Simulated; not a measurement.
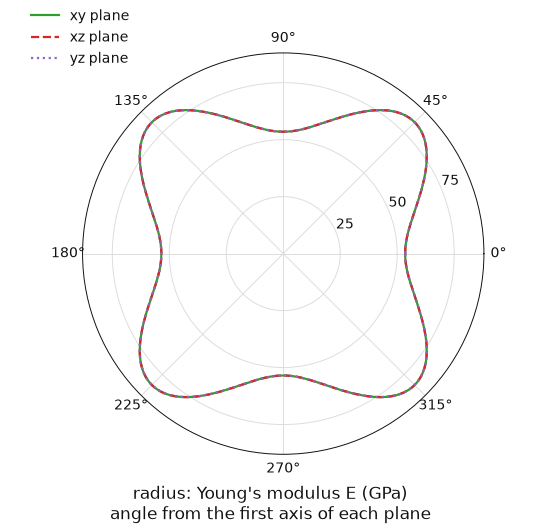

The picture above shows the Young's modulus as a function of direction in the xy, xz and yz planes.

Computed with an electronic-structure code: plane-wave DFT, no spin polarisation; elastic constants in Voigt order on the axes of the given cell. Level: LDA.

### For which of these solids was it computed?
A. GaN, F-43m (No. 216), 11.4 Å³/atom
B. C, Fd-3m (No. 227), 5.7 Å³/atom
C. ZnSe, F-43m (No. 216), 22.8 Å³/atom

C, ZnSe: E along x, y, z: 53.5, 53.5, 53.5 GPa. The others give: C, E along x, y, z: 1010, 1010, 1010 GPa; GaN, E along x, y, z: 178, 178, 178 GPa.

For C, limits of the calculation: cell stressed by over 3 GPa; pulay correction over one gpa.

For GaN, limits of the calculation: cell stressed by over 3 GPa.

For ZnSe, limits of the calculation: cell stressed by over 3 GPa.

Cost: 3 timed runs behind this (LDA elastic-constant; inputs of 2 atoms) took 4.8 to 13 s of wall time each, on 2 threads of AMD EPYC 7B13 (Zen 3) or Intel Xeon Platinum 8581C (Emerald Rapids). The hosts were shared, and the program was a development build.
